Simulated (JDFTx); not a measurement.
**Run report: SiC, geometry relaxation (part 1 of 3)**

System: SiC (P6₃mc, 4 atoms in the cell).
Method: Kohn-Sham DFT of a periodic cell, PBE with D3, PseudoDojo-SR-PBE-0.5-standard, no spin polarisation (JDFTx 1.7.0 (patched build)).

The structure derives from an entry of the Crystallography Open Database.

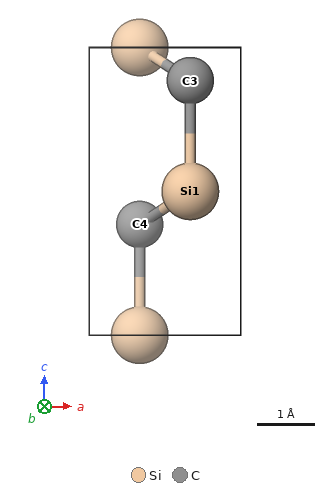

The input geometry (ball-and-stick view of the cell of the calculation, along the b axis; atoms are numbered from 1 in the order of the input). Near neighbours in the crystal (not all of them lie inside the picture): Si has 4 C at 1.87 to 1.94 Å; C has 4 Si at 1.87 to 1.94 Å.

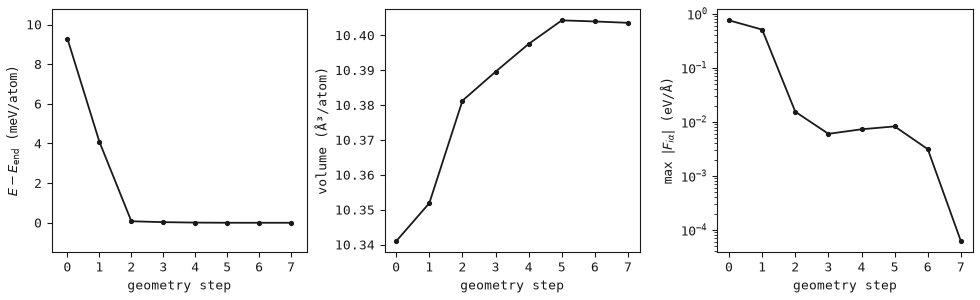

Progress of the relaxation, step by step (steps are counted from 0).

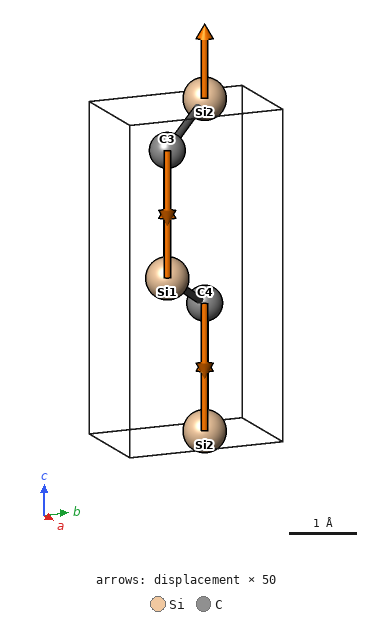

The starting structure with the displacements (without the part carried along by the change of the cell) as orange arrows, magnified 50 times (ball-and-stick view of the cell of the calculation, seen slightly off an axis). After 7 geometry steps the energy has fallen by 9.3 meV per atom. The largest force component goes from 0.75 to under 0.0001 eV/Å. The largest moves relative to the cell, 0.023 Å, are those of Si1, Si2, C3 and C4. Largest moves by element: Si 0.023 Å, C 0.023 Å. The volume changes by +0.6 %, with a = b 3.076 → 3.082 Å (+0.2 %), c 5.048 → 5.057 Å (+0.2 %). Among the contacts that change: Si1–C3 1.943 → 1.901 Å, Si1–C4 1.868 → 1.887 Å. The space group stays P6_3mc (No. 186). (Atoms are counted from 1 in the order of the input.)

The input that produced these results follows, with the program's output.

**Input**
```
include SiC.lattice
coords-type Lattice
include SiC.ionpos

ion-species pseudo/Si.upf
ion-species pseudo/C.upf
elec-cutoff 41 328
elec-ex-corr gga-PBE
van-der-waals D3
kpoint-folding 10 10 5
elec-smearing Fermi 0.0018374661
elec-n-bands 14
electronic-SCF nIterations 100 energyDiffThreshold 1e-09
electronic-minimize nIterations 30 energyDiffThreshold 1e-7
forces-output-coords Cartesian
lattice-minimize nIterations 40 energyDiffThreshold 1e-6

dump-name run.$VAR
dump End Ecomponents EigStats BandEigs Kpoints Forces Stress ElecDensity Dtot KEdensity
```

**File SiC.lattice**
```
lattice \
    5.8127975593    -2.9063987797     0.0000000000 \
    0.0000000000     5.0340303534     0.0000000000 \
    0.0000000000     0.0000000000     9.5393374771
```

**File SiC.ionpos**
```
ion Si     0.6666666667     0.3333333333     0.5000000000 1
ion Si     0.3333333333     0.6666666667     0.0000000000 1
ion C      0.6666666667     0.3333333333     0.8850000000 1
ion C      0.3333333333     0.6666666667     0.3850000000 1
```

Command:
```bash
jdftx -c 1 -i SiC.in -o SiC.out
```

**The program's output**
```
*************** JDFTx 1.7.0 (patched build) ***************

Input parsed successfully to the following command list (including defaults):
[... the input with its defaults ...]

---------- Setting up symmetries ----------

Found 24 point-group symmetries of the bravais lattice
Found 12 space-group symmetries with basis
Applied RMS atom displacement 3.35602e-10 bohrs to make symmetries exact.

---------- Initializing the Grid ----------
R =
[       5.8128      -2.9064            0  ]
[            0      5.03403            0  ]
[            0            0      9.53934  ]
unit cell volume = 279.138
G =
[    1.08092   0.624071         -0  ]
[          0    1.24814          0  ]
[          0         -0   0.658661  ]
Minimum fftbox size, Smin = [  48  48  80  ]
Chosen fftbox size, S = [  48  48  80  ]

---------- Initializing tighter grid for wavefunction operations ----------
R =
[       5.8128      -2.9064            0  ]
[            0      5.03403            0  ]
[            0            0      9.53934  ]
unit cell volume = 279.138
G =
[    1.08092   0.624071         -0  ]
[          0    1.24814          0  ]
[          0         -0   0.658661  ]
Minimum fftbox size, Smin = [  36  36  56  ]
Chosen fftbox size, S = [  36  36  56  ]

---------- Exchange Correlation functional ----------
Initalized PBE GGA exchange.
Initalized PBE GGA correlation.

---------- Setting up pseudopotentials ----------
Width of ionic core gaussian charges (only for fluid interactions / plotting) set to 0

Reading pseudopotential file 'pseudo/Si.upf':
  'Si' pseudopotential, 'PBE' functional
  Generated using ONCVPSP code by D. R. Hamann
  4 valence electrons, 2 orbitals, 6 projectors, 1001 radial grid points, with lMax = 2
    3S    l: 0   occupation:  2.0   eigenvalue: -0.397365
    3P    l: 1   occupation:  2.0   eigenvalue: -0.149981
  Core radius for overlap checks: 1.86 bohrs.

Reading pseudopotential file 'pseudo/C.upf':
  'C' pseudopotential, 'PBE' functional
  Generated using ONCVPSP code by D. R. Hamann
  4 valence electrons, 2 orbitals, 4 projectors, 1001 radial grid points, with lMax = 1
    2S    l: 0   occupation:  2.0   eigenvalue: -0.505335
    2P    l: 1   occupation:  2.0   eigenvalue: -0.194238
  Core radius for overlap checks: 1.21 bohrs.

Initialized 2 species with 4 total atoms.

Folded 1 k-points by 10x10x5 to 500 k-points.

---------- Setting up k-points, bands, fillings ----------
Adding inversion symmetry to k-mesh for non-inversion-symmetric unit cell.
Reduced to 42 k-points under symmetry.
Computing the number of bands and number of electrons
Calculating initial fillings.
nElectrons:  16.000000   nBands: 14   nStates: 42

----- Setting up reduced wavefunction bases (one per k-point) -----
average nbasis = 3499.894 , ideal nbasis = 3500.169

Initializing DFT-D3 calculator:
	Parameters set for gga-PBE functional
	s6:  1.000  s_r6:  1.217
	s8:  0.722  s_r8:  1.000
	Per-atom parameters loaded for:
	Si:  sqrtQ[a0]:  4.883  Rcov[a0]:  1.965  CN: [ 0.00 0.95 1.94 2.94 3.87 ]
	 C:  sqrtQ[a0]:  3.105  Rcov[a0]:  1.417  CN: [ 0.00 0.99 2.00 3.00 3.98 ]

---------- Setting up ewald sum ----------
Optimum gaussian width for ewald sums = 2.069378 bohr.
Real space sum over 1089 unit cells with max indices [  5  5  4  ]
Reciprocal space sum over 2873 terms with max indices [  6  6  8  ]

Computing DFT-D3 correction:
# coordination-number Si 6.075 6.075
# coordination-number C 4.065 4.065
# diagonal-C6 Si 149.77 149.77
# diagonal-C6 C 18.28 18.28
EvdW_6 =   -0.011253
EvdW_8 =   -0.010073

---------- Allocating electronic variables ----------
Initializing wave functions:  linear combination of atomic orbitals
Si pseudo-atom occupations:   s ( 2 )  p ( 2 )
C pseudo-atom occupations:   s ( 2 )  p ( 2 )
	FillingsUpdate:  mu: +0.526522728  nElectrons: 16.000000
LCAOMinimize: Iter:   0  F: -19.0668401710355511  |grad|_K:  8.231e-03  alpha:  1.000e+00
	FillingsUpdate:  mu: +0.488587114  nElectrons: 16.000000
LCAOMinimize: Iter:   1  F: -19.2525306189086862  |grad|_K:  1.852e-04  alpha:  4.288e-01  linmin: -6.124e-01  cgtest:  9.104e-01
LCAOMinimize: Encountered beta<0, resetting CG.
[... 5 lines of inner loops ...]
LCAOMinimize: Iter:   4  F: -19.2526344388991291  |grad|_K:  1.550e-07  alpha:  7.930e-01  linmin: -6.411e-06  cgtest:  3.279e-03
	FillingsUpdate:  mu: +0.488223157  nElectrons: 16.000000
LCAOMinimize: Iter:   5  F: -19.2526344389731747  |grad|_K:  4.263e-08  alpha:  5.048e-01  linmin:  4.183e-03  cgtest: -7.855e-03
LCAOMinimize: Converged (|Delta F|<1.000000e-06 for 2 iters).

--------- Lattice Minimization ---------

Computing DFT-D3 correction:
# coordination-number Si 6.075 6.075
# coordination-number C 4.065 4.065
# diagonal-C6 Si 149.77 149.77
# diagonal-C6 C 18.28 18.28
EvdW_6 =   -0.011253
EvdW_8 =   -0.010073

-------- Electronic minimization -----------
Will mix electronic density at each iteration.
	FillingsUpdate:  mu: +0.488223157  nElectrons: 16.000000
	FillingsUpdate:  mu: +0.407256893  nElectrons: 16.000000
SCF: Cycle:  0   F: -19.418963107608548   dF: -1.663e-01   |Residual|: 8.553e-02   |deigs|: 6.759e-02
	FillingsUpdate:  mu: +0.403232255  nElectrons: 16.000000
SCF: Cycle:  1   F: -19.422689532973418   dF: -3.726e-03   |Residual|: 4.710e-02   |deigs|: 4.685e-03
	FillingsUpdate:  mu: +0.403397469  nElectrons: 16.000000
SCF: Cycle:  2   F: -19.423003061786957   dF: -3.135e-04   |Residual|: 7.857e-03   |deigs|: 1.573e-03
	FillingsUpdate:  mu: +0.404481180  nElectrons: 16.000000
SCF: Cycle:  3   F: -19.423075969328828   dF: -7.291e-05   |Residual|: 5.748e-03   |deigs|: 1.082e-03
	FillingsUpdate:  mu: +0.404388573  nElectrons: 16.000000
SCF: Cycle:  4   F: -19.423092174051661   dF: -1.620e-05   |Residual|: 1.377e-03   |deigs|: 2.297e-04
	FillingsUpdate:  mu: +0.404452571  nElectrons: 16.000000
SCF: Cycle:  5   F: -19.423093168802293   dF: -9.948e-07   |Residual|: 1.105e-03   |deigs|: 1.182e-04
	FillingsUpdate:  mu: +0.404518231  nElectrons: 16.000000
SCF: Cycle:  6   F: -19.423094392432173   dF: -1.224e-06   |Residual|: 2.409e-04   |deigs|: 8.473e-05
	FillingsUpdate:  mu: +0.404529633  nElectrons: 16.000000
SCF: Cycle:  7   F: -19.423094527076724   dF: -1.346e-07   |Residual|: 6.565e-05   |deigs|: 4.189e-05
	FillingsUpdate:  mu: +0.404531684  nElectrons: 16.000000
SCF: Cycle:  8   F: -19.423094563802728   dF: -3.673e-08   |Residual|: 2.003e-05   |deigs|: 3.344e-05
	FillingsUpdate:  mu: +0.404536042  nElectrons: 16.000000
SCF: Cycle:  9   F: -19.423094579263807   dF: -1.546e-08   |Residual|: 1.542e-05   |deigs|: 3.664e-05
	FillingsUpdate:  mu: +0.404536501  nElectrons: 16.000000
SCF: Cycle: 10   F: -19.423094583822579   dF: -4.559e-09   |Residual|: 2.082e-05   |deigs|: 3.095e-05
	FillingsUpdate:  mu: +0.404534438  nElectrons: 16.000000
SCF: Cycle: 11   F: -19.423094586467844   dF: -2.645e-09   |Residual|: 3.921e-06   |deigs|: 3.598e-05
	FillingsUpdate:  mu: +0.404534071  nElectrons: 16.000000
SCF: Cycle: 12   F: -19.423094587100149   dF: -6.323e-10   |Residual|: 1.636e-06   |deigs|: 2.904e-05
	FillingsUpdate:  mu: +0.404533900  nElectrons: 16.000000
SCF: Cycle: 13   F: -19.423094587382487   dF: -2.823e-10   |Residual|: 1.014e-06   |deigs|: 4.004e-05
SCF: Converged (|Delta E|<1.000000e-09 for 2 iters).

Setting wave functions to eigenvectors of Hamiltonian

Computing DFT-D3 correction:
# coordination-number Si 6.075 6.075
# coordination-number C 4.065 4.065
# diagonal-C6 Si 149.77 149.77
# diagonal-C6 C 18.28 18.28
EvdW_6 =   -0.011253
EvdW_8 =   -0.010073
# Lattice vectors:
R =
[       5.8128      -2.9064            0  ]
[            0      5.03403            0  ]
[            0            0      9.53934  ]
unit cell volume = 279.138

# Strain tensor in Cartesian coordinates:
[            0            0            0  ]
[            0            0            0  ]
[            0            0            0  ]

# Stress tensor in Cartesian coordinates [Eh/a0^3]:
[ -0.000111262            0            0  ]
[            0 -0.000111262            0  ]
[            0            0  6.09224e-05  ]

# Ionic positions in lattice coordinates:
ion Si   0.666666666666667   0.333333333333333   0.500000000000000 1
ion Si   0.333333333333333   0.666666666666667   0.000000000000000 1
ion C   0.666666666666667   0.333333333333333   0.885000000000000 1
ion C   0.333333333333333   0.666666666666667   0.385000000000000 1

# Forces in Cartesian coordinates:
force Si   0.000000000000000   0.000000000000000   0.014665844129504 1
force Si   0.000000000000000  -0.000000000000000   0.014665844129504 1
force C   0.000000000000000   0.000000000000000  -0.014664914391554 1
force C   0.000000000000000  -0.000000000000000  -0.014664914391554 1

# Energy components:
   Eewald =      -20.8945946025858653
       EH =        2.3738219630939712
     Eloc =       -6.7675990303332076
      Enl =        0.5172255901126553
     EvdW =       -0.0213260365619323
      Exc =       -7.5627895146640602
 Exc_core =        1.1364993495173057
       KE =       11.7956676940386629
-------------------------------------
     Etot =      -19.4230945873824687
       TS =        0.0000000000000187
-------------------------------------
        F =      -19.4230945873824865

LatticeMinimize: Iter:   0  F: -19.423094587382487  |grad|_K:  3.020e-02

#--- Lowdin population analysis ---
# oxidation-state Si +1.109 +1.109
# oxidation-state C -1.035 -1.035

Computing DFT-D3 correction:
# coordination-number Si 6.067 6.067
# coordination-number C 4.065 4.065
# diagonal-C6 Si 149.77 149.77
# diagonal-C6 C 18.28 18.28
EvdW_6 =   -0.011246
EvdW_8 =   -0.010054

-------- Electronic minimization -----------
Will mix electronic density at each iteration.
	FillingsUpdate:  mu: +0.404533900  nElectrons: 16.000000
	FillingsUpdate:  mu: +0.401314366  nElectrons: 16.000000
SCF: Cycle:  0   F: -19.423850618956664   dF: -2.124e-04   |Residual|: 3.665e-03   |deigs|: 1.125e-04
	FillingsUpdate:  mu: +0.401412163  nElectrons: 16.000000
SCF: Cycle:  1   F: -19.423856618027088   dF: -5.999e-06   |Residual|: 1.890e-03   |deigs|: 9.911e-05
	FillingsUpdate:  mu: +0.401541316  nElectrons: 16.000000
SCF: Cycle:  2   F: -19.423858405501797   dF: -1.787e-06   |Residual|: 2.749e-04   |deigs|: 8.418e-05
	FillingsUpdate:  mu: +0.401546856  nElectrons: 16.000000
SCF: Cycle:  3   F: -19.423858631922599   dF: -2.264e-07   |Residual|: 1.278e-04   |deigs|: 2.270e-05
	FillingsUpdate:  mu: +0.401550646  nElectrons: 16.000000
SCF: Cycle:  4   F: -19.423858696821036   dF: -6.490e-08   |Residual|: 4.374e-05   |deigs|: 1.230e-05
	FillingsUpdate:  mu: +0.401546545  nElectrons: 16.000000
SCF: Cycle:  5   F: -19.423858719296071   dF: -2.248e-08   |Residual|: 1.207e-05   |deigs|: 1.186e-05
	FillingsUpdate:  mu: +0.401546644  nElectrons: 16.000000
SCF: Cycle:  6   F: -19.423858727895226   dF: -8.599e-09   |Residual|: 8.025e-06   |deigs|: 1.092e-05
	FillingsUpdate:  mu: +0.401546082  nElectrons: 16.000000
SCF: Cycle:  7   F: -19.423858730830794   dF: -2.936e-09   |Residual|: 3.960e-06   |deigs|: 1.044e-05
	FillingsUpdate:  mu: +0.401546285  nElectrons: 16.000000
SCF: Cycle:  8   F: -19.423858731844312   dF: -1.014e-09   |Residual|: 2.655e-06   |deigs|: 1.159e-05
	FillingsUpdate:  mu: +0.401546246  nElectrons: 16.000000
SCF: Cycle:  9   F: -19.423858732200152   dF: -3.558e-10   |Residual|: 3.015e-06   |deigs|: 1.518e-05
	FillingsUpdate:  mu: +0.401546523  nElectrons: 16.000000
SCF: Cycle: 10   F: -19.423858732344407   dF: -1.443e-10   |Residual|: 4.950e-06   |deigs|: 2.441e-05
SCF: Converged (|Delta E|<1.000000e-09 for 2 iters).

Setting wave functions to eigenvectors of Hamiltonian
```
